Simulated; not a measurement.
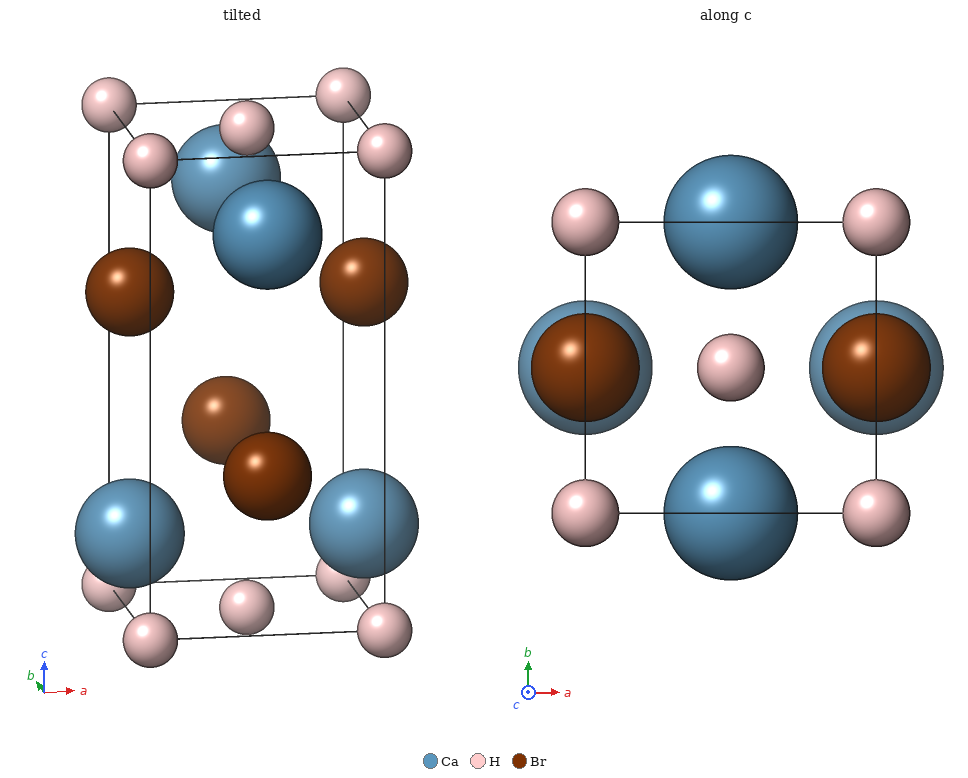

Shown here is a spheres-only view of the crystal, taken slightly off an axis and along the c axis. One conventional unit cell is outlined, and atoms on its boundary appear in each equivalent place.

CaHBr, PbFCl type, space group P4/nmm (No. 129), a = 3.790 Å, b = 3.790 Å, c = 7.867 Å, α = 90.00°, β = 90.00°, γ = 90.00°. It goes back to a structure as deposited in the Crystallography Open Database. The cell was then strained or its atoms displaced on purpose. The program was used for an electronic-structure calculation on it.

This one geometry was computed with an electronic-structure code (DFT, plane waves, PAW) at three levels of theory: r2SCAN, PBE and HSE06.

How does the band gap change with the level of theory?

PBE: a gap of 3.91 eV, direct; r2SCAN: a gap of 4.46 eV, direct; HSE06: a gap of 5.20 eV, direct.

Collect the results in a table.

| level | cutoff (eV) | k-mesh of the run's cell | gap (eV) | pressure (GPa) |
| --- | --- | --- | --- | --- |
| r2SCAN | 500 | 6×6×4 | 4.46 | 1.8 |
| PBE | 420 | 6×6×4 | 3.91 | 2.4 |
| HSE06 | 420 | 4×4×2 | 5.20 | 2.1 |

Gaps are taken on the k-mesh or band path of each run.

Wall time of the runs with 6 atoms in the input: PBE single point, 2.1 s; r2SCAN single point, 5 s; HSE06 single point, 28 s. They ran on 4 threads of Arm Neoverse V1. This isn't a like-for-like benchmark. The hosts were shared, so the times are rough. The program was a development build.
